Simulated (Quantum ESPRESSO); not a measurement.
# Energy of SnS along an even scaling of the cell

System: SnS (Fm-3m, 2 atoms in the cell).
Method: Kohn-Sham DFT of a periodic cell, PBE, SSSP 1.3 efficiency PBE, no spin polarisation (Quantum ESPRESSO 7.5).

The 7 runs differ only in the geometry, by an even scaling of the cell at fixed fractional positions. The structure derives from an entry of the Crystallography Open Database.

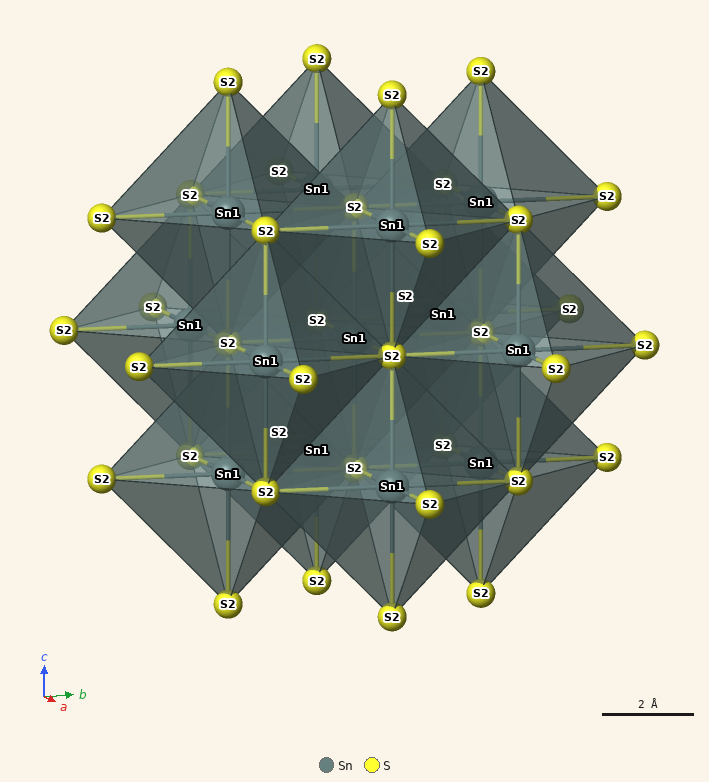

Figure 1. The structure of run 4 (polyhedral view of the cell 4 times as large as that of the calculation, set on its symmetry axes, seen slightly off an axis; polyhedra are completed across the faces of the cell; atoms are numbered from 1 in the order of the input).

**Input file of run 4**
```
&CONTROL
  calculation = 'scf'
  prefix = 'pwscf'
  outdir = './tmp'
  pseudo_dir = './pseudo'
  tprnfor = .true.
  tstress = .true.
  disk_io = 'low'
/
&SYSTEM
  ibrav = 0
  nat = 2
  ntyp = 2
  ecutwfc = 60
  ecutrho = 480
  nbnd = 16
  occupations = 'smearing'
  smearing = 'fd'
  degauss = 0.00367493
/
&ELECTRONS
  conv_thr = 4d-10
  electron_maxstep = 120
  mixing_beta = 0.5
/
ATOMIC_SPECIES
Sn   118.7100 Sn_pbe_v1.uspp.F.UPF
S     32.0600 s_pbe_v1.4.uspp.F.UPF
CELL_PARAMETERS angstrom
   0.0000000000    2.9000000000    2.9000000000
   2.9000000000    0.0000000000    2.9000000000
   2.9000000000    2.9000000000    0.0000000000
ATOMIC_POSITIONS crystal
Sn     0.5000000000    0.5000000000    0.5000000000
S      0.0000000000    0.0000000000    0.0000000000
K_POINTS automatic
8 8 8 0 0 0
```

**File pp_density.in of run 4**
```
&INPUTPP
  prefix = 'pwscf'
  outdir = './tmp'
  filplot = 'density.dat'
  plot_num = 0
/
&PLOT
  nfile = 1
  filepp(1) = 'density.dat'
  iflag = 3
  output_format = 6
  fileout = 'density.cube'
/
```

**File pp_potential.in of run 4**
```
&INPUTPP
  prefix = 'pwscf'
  outdir = './tmp'
  filplot = 'potential.dat'
  plot_num = 11
/
&PLOT
  nfile = 1
  filepp(1) = 'potential.dat'
  iflag = 3
  output_format = 6
  fileout = 'potential.cube'
/
```

Command:
```bash
OMP_NUM_THREADS=1 pw.x -in pw.in > pw.out
OMP_NUM_THREADS=1 pp.x -in pp_density.in > pp_density.out
OMP_NUM_THREADS=1 pp.x -in pp_potential.in > pp_potential.out
```

Run 6 has the same physical settings and fractional positions; its lattice vectors (Å) are:
```
   0.000000    2.938162    2.938162
   2.938162    0.000000    2.938162
   2.938162    2.938162    0.000000
```

**Results, with one run withheld**

| run | volume per atom (Å³) | free energy per atom, from the lowest run given (meV) | pressure (GPa) | gap on the mesh (eV) |
| --- | --- | --- | --- | --- |
| 1 | 22.926 | 32.54 | 5.48 | 0.71 |
| 2 | 23.413 | 18.17 | 3.95 | 0.68 |
| 3 | 23.901 | 8.24 | 2.57 | 0.66 |
| 4 | 24.389 | 2.30 | 1.32 | 0.63 |
| 5 | 24.877 | 0.00 | 0.19 | 0.53 |
| 6 | 25.365 | ? | ? | ? |
| 7 | 25.852 | 4.92 | −1.77 | 0.35 |

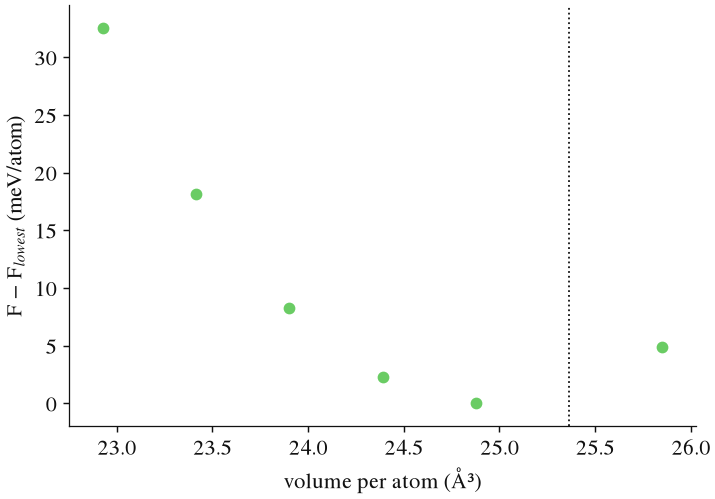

Figure 2. Free energy per atom of the runs given; the dotted line marks run 6.

Fit the runs given and predict run 6.

A cubic polynomial in V^(−2/3) (the Birch–Murnaghan form), fitted to the 6 runs given, misses them by at most 0.01 meV per atom. With x = V^(−2/3) − 0.11954 Å⁻², it reads F = 4.201 + 3435.9 x + 6.9458e+05 x² + 4.2613e+05 x³ (meV per atom). At run 6 it gives 0.98 meV per atom, and the run itself gives 0.98. The slope of the fit gives a pressure −dF/dV of −0.83 GPa there, and the run prints −0.84 GPa. The fit has its minimum at 24.968 Å³ per atom, where V d²F/dV² gives 54 GPa: the bulk modulus at this level, since symmetry fixes the shape and the positions. The gap on the mesh goes, without turning, from 0.71 eV in run 1 to 0.35 eV in run 7; run 6 has 0.44 eV. These are gaps of this functional on this mesh, which can miss the band edges; they aren't the measured gap.

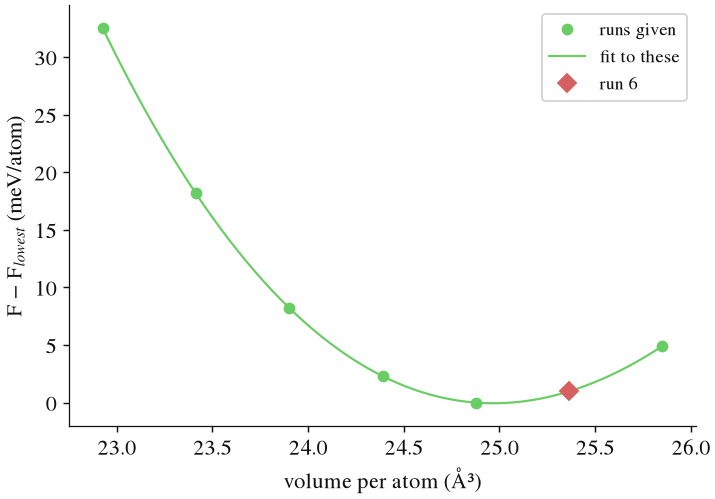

Figure 3. The fit and the withheld run.

**Some lines of the output (run 6)**
```
[...]
     number of k points=    29  Fermi-Dirac smearing, width (Ry)=  0.0037
     total energy              =    -187.21872105 Ry
     total energy              =    -187.38772998 Ry
     total energy              =    -187.39965599 Ry
     total energy              =    -187.39998323 Ry
     total energy              =    -187.40001965 Ry
     total energy              =    -187.40002361 Ry
     total energy              =    -187.40002386 Ry
     total energy              =    -187.40002387 Ry
     the Fermi energy is     8.4024 ev
!    total energy              =    -187.40002387 Ry
     The total energy is F=E-TS. E is the sum of the following terms:
     Computing stress (Cartesian axis) and pressure
          total   stress  (Ry/bohr**3)                   (kbar)     P=       -8.37
```

Run times: 7 timed runs behind this (PBE single point; inputs of 2 atoms) took 27 to 31 s of wall time each (median 29 s), on one thread of Intel Xeon Platinum 8488C (Sapphire Rapids). The hosts were shared with other jobs, which can slow a run.
